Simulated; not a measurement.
The coordinates of a crystal:

```
B N
1.0
     2.60910    0.00149    0.00000
     1.30324    2.26031    0.00000
     0.00000    0.00000   26.00000
B N
1 1
Direct
  0.49998 0.49998 0.50000
  0.83332 0.83332 0.50000
```

**Characterise the structure given above.**

The solid is BN. The cell comprises 1 formula unit: 1 B, 1 N. The B atoms are each bonded to three N in a trigonal planar arrangement at 1.51 Å. N is linked to three B in a trigonal planar arrangement at 1.51 Å. The contacts within bonding distance build BN layers parallel to (001).

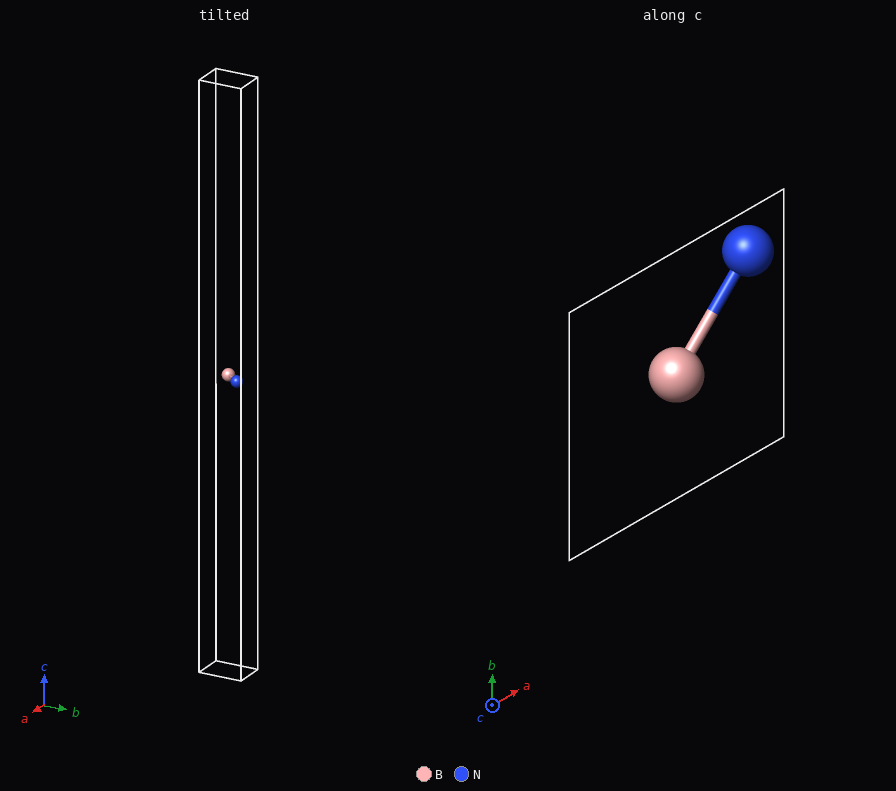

The crystal in a ball-and-stick representation, seen slightly off an axis and along the c axis. The simulation cell is drawn as a box.

The model was built from a structure based on an entry of the Materials Project, from which a slab or single sheet was cut. The cell was then strained or its atoms displaced on purpose. The atoms were relaxed in a fixed cell with DFT PBE+D3(BJ), scalar-relativistic, plane waves, PAW.

Timing: the PBE+D3(BJ) relaxation behind this (2 atoms in its input) took 14 s on one thread (processor not recorded). Command: `dft run input.yaml --threads 1 --pin off --max-ram 3072MiB --backend cpu --events-out ev --progress --plain --runs-dir out`. The program was a development build.
